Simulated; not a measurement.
# Geometry relaxation of Ni10O (part 1 of 4)

System: Ni10O (slab, 11 atoms in the cell).
Method: DFT PBE+D3(BJ), scalar-relativistic, plane waves, PAW, spin-polarised.

The structure derives from an entry of the Crystallography Open Database. The input holds or restrains some coordinates. Figures and captions count atoms from 1; the log counts them from 0 in places.

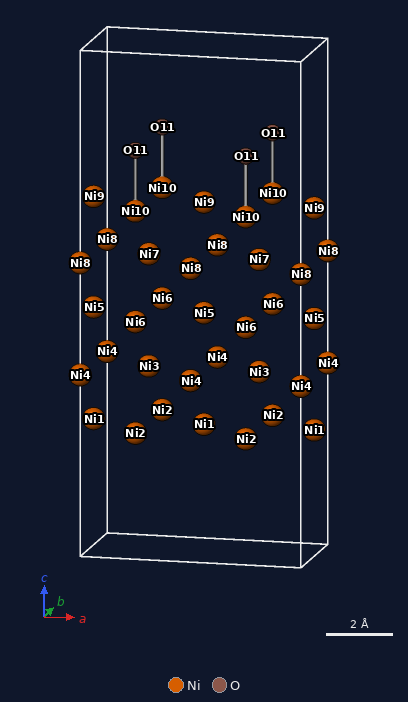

*The starting structure (ball-and-stick view of the 2 × 1 repeat of the cell, with the vacuum cut short, seen slightly off an axis; atoms are numbered from 1 in the order of the input). An atom can appear more than once, as a periodic image.*

### Key numbers

| quantity | value |
| --- | --- |
| outcome | converged under the restraints of the input |
| electrons treated | 186 |
| free energy | −58963.1474 eV |
| work function, top face | 7.33 eV |
| work function, bottom face | 4.95 eV |
| Fermi energy | 2.597 eV |
| gap on the k-point mesh | none (metallic) |
| net moment of the cell | 7.57 μB |
| integrated absolute moment | 8.53 μB |
| final volume | 314.01 Å³ |
| work function (upper face) | 7.33 eV |
| largest force (length of the vector) at the end, held atoms and coordinates included | 0.170 eV/Å |
| hardware | 4 threads of Intel Xeon (Sapphire Rapids), 64 GiB of memory available, shared host |
| wall time | 4 min (CPU time 15 min) |
| peak memory | 1.8 GiB |

Warnings of the run: the exchange-correlation potential is rough where the density is thin.

### The input
```yaml
crystal:
  lattice:
    - [3.4781861089, 0.0, 0.0]
    - [0.0, 3.4781861089, 0.0]
    - [0.0, 0.0, 25.9563722178]
  atoms:
    - { symbol: Ni, position: [0.0, 0.5, 0.3274725732], spin: 0.84 }
    - { symbol: Ni, position: [0.5, 0.0, 0.3274725732], spin: 0.84 }
    - { symbol: Ni, position: [0.5, 0.5, 0.394473194], spin: 0.74 }
    - { symbol: Ni, position: [0.0, 0.0, 0.394473194], spin: 0.74 }
    - { symbol: Ni, position: [0.0, 0.5, 0.4621740688], spin: 0.74 }
    - { symbol: Ni, position: [0.5, 0.0, 0.4621740688], spin: 0.74 }
    - { symbol: Ni, position: [0.5, 0.5, 0.5299925552], spin: 0.74 }
    - { symbol: Ni, position: [0.0, 0.0, 0.5299925552], spin: 0.74 }
    - { symbol: Ni, position: [0.0, 0.5, 0.5958274598], spin: 0.83 }
    - { symbol: Ni, position: [0.5, 0.0, 0.5958274598], spin: 0.83 }
    - { symbol: O, position: [0.5, 0.0, 0.6690272115], spin: 2.0 }
basis:
  ecutwfc: 420
kpoints:
  mp_grid: { grid: [8, 8, 1] }
hamiltonian:
  xc: pbe
  dispersion: d3bj
scf:
  occupations: { method: gaussian, width: 0.1 }
output:
  forces: true
  eigenvalues: true
  populations: true
  write_density: true
  write_potential: true
  elf: true
  volumetric_format: npy
magnetization:
  spin_polarized: true
relax:
  adjacent_minimum: "off"
  f_tol: 0.03
  max_steps: 70
  constraints: [{ sites: [0, 1, 2, 3] }]
efield:
  axis: 3
  dipole_correction: true
```

Command:
```bash
dft run input.yaml --threads 4 --pin off --max-ram 10240MiB --backend cpu --events-out ev --progress --plain --runs-dir out
```

### Log
```
Engine: dft, x86_64-unknown-linux-gnu
Pseudopotentials: kind: paw
Pseudopotential: Ni, paw, valence charge 18, recommended cutoff 420 eV (normal), Ni.paw
Pseudopotential: O, paw, valence charge 6, recommended cutoff 420 eV (normal), O.paw
Functional definition: PBE
  parameter kappa = 0.804
  parameter beta = 0.06672455060314922
  exchange = pbe_x(kappa = kappa, mu = beta*pi^2/3)
  correlation = pbe_c(beta = beta)
Crystal: 11 atoms, lattice volume = 314.014 Å³
Basis set: ecut = 420 eV, 6099 PW (Γ), exchange–correlation on 48×48×360 points (8 copies of the dense FFT grid, shifted against one another)
Bands: 118, of which v1, the nominal top of the filled ones, is band 93 counted from 1 (92 counted from 0)
Symmetry: 8 space group operations
k-points: 15 of 64
Non-local potential: Ni, projectors of the file, l = 0: 3, l = 1: 2, l = 2: 3, l = 3: 1
Non-local potential: O, projectors of the file, l = 0: 2, l = 1: 2, l = 2: 1
PAW form: soft (Blöchl's): semilocal exchange-correlation on the pseudo side does not see the compensation charge
PAW one-centre angular grid: Ni, 590 points (default); XC on 64 Gauss nodes
PAW one-centre angular grid: O, 110 points (default); XC on 64 Gauss nodes
Initial density: superposition of atomic densities (neutral atoms: chi_scale 0, normalization atom)
Starting moments: Σ|m| = 9.78 μB on 11 of 11 sites
Initial wavefunctions: pseudopotential atomic-orbital guess
Functional: x = pbe(κ = 0.804, μ = 0.2195149727645171), c = pbe(β = 0.06672455060314922)
SCF iter   1: F=—  HF=-58952.577084 eV  |F-HF|=—  |Δ(HF+E_count)|=         —  Δρ=3.79e-2 (↑1.52e-2 ↓3.79e-2)  dr2=8.16e0  dr2_m=1.20e0  M=9.452 μB ∫|m|=9.920 μB  β_m=1.00  ethr=3.10e-3  p=-0.000 e·Å  D=-1.61e-6 V/Å  ΔV_dip=0.00 eV  dr2_dipole=2.04e-1  V_vac-E_F(+/−)=7.21/7.21 eV  ⟨swp⟩=9.2  Hψ=17456  notcnv=0  defer=154
Mixer restart at iter 1: flushing history
efield: sawtooth ramp at fractional position 0.9482 (placed from the atoms, in the widest stretch of the axis that holds none; the zero of the levels goes with the place), width 0.1000; the density the first Hamiltonian is built on has a dipole p = -0.000 e·Å; the dipole correction subtracts the counter field D = -1.61e-6 V/Å, which shifts the + side's vacuum level by +0.00 eV against the − side's; the planar-averaged density in the ramp window peaks in size at 9.0e-6 e/Å³
preconditioner: auto → LDOS  [metal: Δε(μ)=0.002 eV  Ē_g=8.060 eV  σ=0.100 eV  W_gap=0.01  n_scr=80 (ndim 8)  ℏωp=21.6 eV  f_vac=0.576  D(μ)=19.45/eV (n_scr^D=186)]
spin=Collinear: LDOS preconditioning applied to the charge; magnetization (m = ρ↑ − ρ↓) channel mixes plain (no charge-response kernel on spin).
SCF iter   2: F=—  HF=-58953.974266 eV  |F-HF|=—  |Δ(HF+E_count)|=    1.40e0  Δρ=1.28e-2 (↑1.22e-2 ↓1.28e-2)  dr2=1.32e0  dr2_m=4.43e-2  M=9.043 μB ∫|m|=9.893 μB  β_m=0.32  ethr=3.10e-3  p=-0.040 e·Å  D=-2.30e-2 V/Å  ΔV_dip=0.60 eV  dr2_dipole=2.17e-1  V_vac-E_F(+/−)=6.94/6.34 eV  ⟨swp⟩=2.4  Hψ=5779  notcnv=0  defer=433
density mixer auto → msr1: a metal under ldos (density of states about μ 3.52 of a free-electron gas's, 80 screened modes)
SCF iter   3: F=—  HF=-58957.734648 eV  |F-HF|=—  |Δ(HF+E_count)|=    3.76e0  Δρ=7.95e-3 (↑5.46e-3 ↓7.95e-3)  dr2=3.96e-1  dr2_m=3.62e-2  M=8.944 μB ∫|m|=9.837 μB  β_m=0.48  ethr=7.08e-4  p=-0.072 e·Å  D=-4.17e-2 V/Å  ΔV_dip=1.08 eV  dr2_dipole=1.31e-1  V_vac-E_F(+/−)=6.96/5.88 eV  ⟨swp⟩=2.8  Hψ=5724  notcnv=0  defer=435
SCF iter   4: F=—  HF=-58961.467051 eV  |F-HF|=—  |Δ(HF+E_count)|=    3.73e0  Δρ=6.70e-3 (↑4.28e-3 ↓6.70e-3)  dr2=3.45e-1  dr2_m=1.66e-2  M=8.712 μB ∫|m|=9.711 μB  β_m=0.74  ethr=2.13e-4  p=-0.127 e·Å  D=-7.31e-2 V/Å  ΔV_dip=1.90 eV  dr2_dipole=6.75e-2  V_vac-E_F(+/−)=7.26/5.36 eV  ⟨swp⟩=2.8  Hψ=7019  notcnv=0  defer=435
SCF iter   5: F=—  HF=-58962.471297 eV  |F-HF|=—  |Δ(HF+E_count)|=    1.00e0  Δρ=3.75e-3 (↑2.51e-3 ↓3.75e-3)  dr2=5.73e-2  dr2_m=1.23e-2  M=8.388 μB ∫|m|=9.430 μB  β_m=0.77  ethr=1.85e-4  p=-0.189 e·Å  D=-1.09e-1 V/Å  ΔV_dip=2.82 eV  dr2_dipole=1.06e-4  V_vac-E_F(+/−)=7.88/5.06 eV  ⟨swp⟩=2.2  Hψ=5931  notcnv=0  defer=446
SCF iter   6: F=—  HF=-58962.491394 eV  |F-HF|=—  |Δ(HF+E_count)|=         —  Δρ=6.32e-3 (↑3.15e-3 ↓6.32e-3)  dr2=4.23e-2  dr2_m=5.85e-2  M=7.986 μB ∫|m|=9.033 μB  β_m=0.77  ethr=3.08e-5  p=-0.188 e·Å  D=-1.08e-1 V/Å  ΔV_dip=2.81 eV  dr2_dipole=7.61e-5  V_vac-E_F(+/−)=7.89/5.09 eV  ⟨swp⟩=2.7  Hψ=6850  notcnv=0  defer=458
SCF iter   7: F=—  HF=-58962.485198 eV  |F-HF|=—  |Δ(HF+E_count)|=   6.20e-3  Δρ=3.53e-3 (↑1.84e-3 ↓3.53e-3)  dr2=5.04e-2  dr2_m=5.44e-3  M=7.959 μB ∫|m|=8.988 μB  β_m=0.79  ethr=2.27e-5  p=-0.186 e·Å  D=-1.07e-1 V/Å  ΔV_dip=2.79 eV  dr2_dipole=6.61e-4  V_vac-E_F(+/−)=7.80/5.01 eV  ⟨swp⟩=2.1  Hψ=5625  notcnv=0  defer=452
SCF iter   8: F=—  HF=-58962.498152 eV  |F-HF|=—  |Δ(HF+E_count)|=   1.30e-2  Δρ=2.77e-3 (↑1.96e-3 ↓2.77e-3)  dr2=3.74e-2  dr2_m=1.44e-3  M=7.916 μB ∫|m|=8.939 μB  β_m=0.61  ethr=2.27e-5  p=-0.189 e·Å  D=-1.09e-1 V/Å  ΔV_dip=2.83 eV  dr2_dipole=4.64e-4  V_vac-E_F(+/−)=7.84/5.01 eV  ⟨swp⟩=2.2  Hψ=6447  notcnv=0  defer=458
SCF iter   9: F=—  HF=-58962.487553 eV  |F-HF|=—  |Δ(HF+E_count)|=   1.06e-2  Δρ=4.99e-4 (↑3.90e-4 ↓4.99e-4)  dr2=1.69e-3  dr2_m=1.61e-4  M=7.899 μB ∫|m|=8.924 μB  β_m=0.58  ethr=2.01e-5  p=-0.193 e·Å  D=-1.11e-1 V/Å  ΔV_dip=2.88 eV  dr2_dipole=7.25e-6  V_vac-E_F(+/−)=7.86/4.98 eV  ⟨swp⟩=2.9  Hψ=6557  notcnv=0  defer=449
SCF iter  10: F=—  HF=-58962.487402 eV  |F-HF|=—  |Δ(HF+E_count)|=   1.51e-4  Δρ=2.03e-4 (↑1.16e-4 ↓2.03e-4)  dr2=9.54e-5  dr2_m=5.54e-5  M=7.885 μB ∫|m|=8.915 μB  β_m=0.62  ethr=9.10e-7  p=-0.193 e·Å  D=-1.11e-1 V/Å  ΔV_dip=2.89 eV  dr2_dipole=1.45e-5  V_vac-E_F(+/−)=7.85/4.96 eV  ⟨swp⟩=2.8  Hψ=6347  notcnv=0  defer=442
SCF iter  11: F=—  HF=-58965.888564 eV  |F-HF|=—  |Δ(HF+E_count)|=         —  Δρ=1.10e-1 (↑1.10e-1 ↓1.10e-1)  dr2=4.03e-2  dr2_m=3.51e1  M=-2.771 μB ∫|m|=6.374 μB  β_m=1.00  ethr=5.13e-8  p=-0.194 e·Å  D=-1.12e-1 V/Å  ΔV_dip=2.90 eV  dr2_dipole=9.85e-4  V_vac-E_F(+/−)=7.90/5.01 eV  ⟨swp⟩=2.7  Hψ=6592  notcnv=0  defer=442
Mixer restart at iter 11: flushing history
SCF iter  12: F=—  HF=-58962.258276 eV  |F-HF|=—  |Δ(HF+E_count)|=    3.63e0  Δρ=1.24e-2 (↑9.36e-3 ↓1.24e-2)  dr2=6.16e-2  dr2_m=3.36e-1  M=-3.175 μB ∫|m|=7.019 μB  β_m=0.62  ethr=2.69e-5  p=-0.192 e·Å  D=-1.10e-1 V/Å  ΔV_dip=2.87 eV  dr2_dipole=6.14e-3  V_vac-E_F(+/−)=7.79/4.92 eV  ⟨swp⟩=3.4  Hψ=8071  notcnv=0  defer=454
SCF iter  13: F=—  HF=-58962.265216 eV  |F-HF|=—  |Δ(HF+E_count)|=   6.94e-3  Δρ=1.02e-2 (↑1.02e-2 ↓4.91e-3)  dr2=6.93e-2  dr2_m=1.56e-1  M=-3.377 μB ∫|m|=7.293 μB  β_m=0.81  ethr=2.69e-5  p=-0.190 e·Å  D=-1.09e-1 V/Å  ΔV_dip=2.84 eV  dr2_dipole=1.78e-3  V_vac-E_F(+/−)=7.77/4.94 eV  ⟨swp⟩=2.3  Hψ=6855  notcnv=0  defer=464
SCF iter  14: F=—  HF=-58962.341217 eV  |F-HF|=—  |Δ(HF+E_count)|=   7.60e-2  Δρ=9.72e-3 (↑4.11e-3 ↓9.72e-3)  dr2=3.05e-1  dr2_m=3.54e-2  M=-3.436 μB ∫|m|=7.410 μB  β_m=0.76  ethr=2.69e-5  p=-0.191 e·Å  D=-1.10e-1 V/Å  ΔV_dip=2.85 eV  dr2_dipole=1.57e-4  V_vac-E_F(+/−)=7.76/4.91 eV  ⟨swp⟩=3.0  Hψ=7322  notcnv=0  defer=459
SCF iter  15: F=—  HF=-58962.244971 eV  |F-HF|=—  |Δ(HF+E_count)|=   9.62e-2  Δρ=2.59e-3 (↑2.59e-3 ↓2.21e-3)  dr2=1.52e-2  dr2_m=1.37e-2  M=-3.686 μB ∫|m|=7.673 μB  β_m=0.88  ethr=2.69e-5  p=-0.191 e·Å  D=-1.10e-1 V/Å  ΔV_dip=2.86 eV  dr2_dipole=2.23e-3  V_vac-E_F(+/−)=7.78/4.92 eV  ⟨swp⟩=2.8  Hψ=7687  notcnv=0  defer=464
SCF iter  16: F=—  HF=-58962.244861 eV  |F-HF|=—  |Δ(HF+E_count)|=         —  Δρ=2.03e-3 (↑2.03e-3 ↓6.56e-4)  dr2=7.70e-3  dr2_m=3.52e-3  M=-3.719 μB ∫|m|=7.680 μB  ethr=8.18e-6  p=-0.190 e·Å  D=-1.10e-1 V/Å  ΔV_dip=2.85 eV  dr2_dipole=1.04e-4  V_vac-E_F(+/−)=7.79/4.94 eV  ⟨swp⟩=3.2  Hψ=7173  notcnv=0  defer=458
Mixer restart at iter 16: flushing history
SCF iter  17: F=—  HF=-58962.487424 eV  |F-HF|=—  |Δ(HF+E_count)|=         —  Δρ=9.28e-5 (↑7.66e-5 ↓9.28e-5)  dr2=4.71e-5  dr2_m=8.78e-6  M=7.883 μB ∫|m|=8.914 μB  β_m=0.88  ethr=5.13e-8  p=-0.194 e·Å  D=-1.12e-1 V/Å  ΔV_dip=2.90 eV  dr2_dipole=1.72e-6  V_vac-E_F(+/−)=7.85/4.95 eV  ⟨swp⟩=4.4  Hψ=9237  notcnv=0  defer=379
SCF iter  18: F=—  HF=-58962.487458 eV  |F-HF|=—  |Δ(HF+E_count)|=   3.43e-5  Δρ=1.38e-4 (↑7.12e-5 ↓1.38e-4)  dr2=7.62e-5  dr2_m=8.08e-6  M=7.885 μB ∫|m|=8.916 μB  β_m=0.70  ethr=2.53e-8  p=-0.194 e·Å  D=-1.12e-1 V/Å  ΔV_dip=2.90 eV  dr2_dipole=3.17e-6  V_vac-E_F(+/−)=7.85/4.95 eV  ⟨swp⟩=2.6  Hψ=7123  notcnv=0  defer=396
SCF iter  19: F=—  HF=-58962.487446 eV  |F-HF|=—  |Δ(HF+E_count)|=   1.21e-5  Δρ=5.14e-5 (↑3.77e-5 ↓5.14e-5)  dr2=1.00e-5  dr2_m=2.56e-6  M=7.884 μB ∫|m|=8.915 μB  β_m=0.71  ethr=2.53e-8  p=-0.194 e·Å  D=-1.12e-1 V/Å  ΔV_dip=2.90 eV  dr2_dipole=1.33e-6  V_vac-E_F(+/−)=7.85/4.95 eV  ⟨swp⟩=2.9  Hψ=6982  notcnv=0  defer=382
SCF iter  20: F=—  HF=-58962.487447 eV  |F-HF|=—  |Δ(HF+E_count)|=   4.22e-7  Δρ=7.60e-5 (↑2.35e-5 ↓7.60e-5)  dr2=4.82e-5  dr2_m=2.39e-6  M=7.885 μB ∫|m|=8.916 μB  β_m=0.68  ethr=5.40e-9  p=-0.194 e·Å  D=-1.12e-1 V/Å  ΔV_dip=2.90 eV  dr2_dipole=8.71e-6  V_vac-E_F(+/−)=7.85/4.94 eV  ⟨swp⟩=2.8  Hψ=6592  notcnv=0  defer=382
SCF iter  21: F=-58962.487432 eV  HF=-58962.487446 eV  |F-HF|=1.39e-5  |Δ(HF+E_count)|=   3.57e-7  Δρ=3.10e-5 (↑1.01e-5 ↓3.10e-5)  dr2=1.15e-5  dr2_m=3.98e-7  M=7.884 μB ∫|m|=8.916 μB  ethr=5.40e-9  p=-0.194 e·Å  D=-1.12e-1 V/Å  ΔV_dip=2.90 eV  dr2_dipole=2.71e-6  V_vac-E_F(+/−)=7.85/4.94 eV  ⟨swp⟩=22.5  Hψ=39276  notcnv=0
SCF 1 converged in 21 iterations: F = -58962.487432 eV  dr2 = 1.15e-5
  greatest PAW one-centre occupation: 1.001 electrons in one spin orbital (limit 2), on the Ni atom at site 8 (counted from 0), in its partial waves of l = 1
relax step   1: F+E_penalty+E_count = -58962.48743223 eV  Δ(F+E_penalty+E_count) = +0.000e0 eV  max|allowed force component| = 3.682e0 eV/Å  Δτ_max = 0.0000 Å  (21 SCF iters, dr2 threshold 2.25e-5 eV, accepted)
Initial density: handed on by an earlier stage of this run
Starting moments: Σ|m| = 9.78 μB on 11 of 11 sites; this step starts from the density that it was given
Initial wavefunctions: those handed on with the density
iter 1 solved again at ethr=8.53e-5 eV; its pass at ethr=3.10e-3 eV (dr2=1.59e-1 eV) is discarded
```
